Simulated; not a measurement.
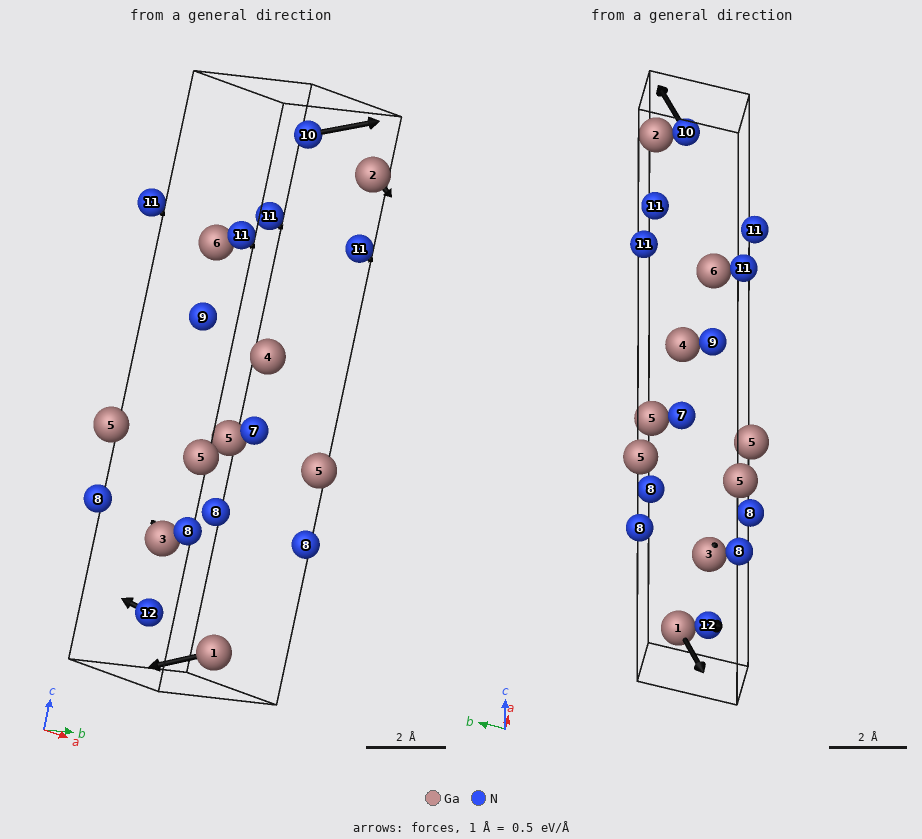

Spheres-only drawing of the structure, looking from two general directions. The parallelepiped is the simulation cell. The arrows are the computed forces on the atoms.

System: GaN. Level of theory and settings: DFT PBE, scalar-relativistic, plane waves, PAW, E_cut = 420 eV, a 10×10×2 grid in reciprocal space, Gaussian smearing of 0.05 eV, no spin polarisation.

> Could this be the end point of a relaxation?

No. The atoms still feel forces of up to about 0.8 eV/Å, far above a usual threshold of 0.01 to 0.03 eV/Å.

> Which atom is pushed hardest?

N10, about 0.8 eV/Å.

The initial geometry was a structure listed in the Materials Project. The cell was then strained or its atoms displaced on purpose. It went into a calculation with the program.

Time and hardware: the PBE single point behind this (12 atoms in its input) took 11 s (wall time) on 2 threads of AMD EPYC 9R45 (Zen 5), with a peak memory of 0.73 GiB. The host was shared, and the program was a development build.
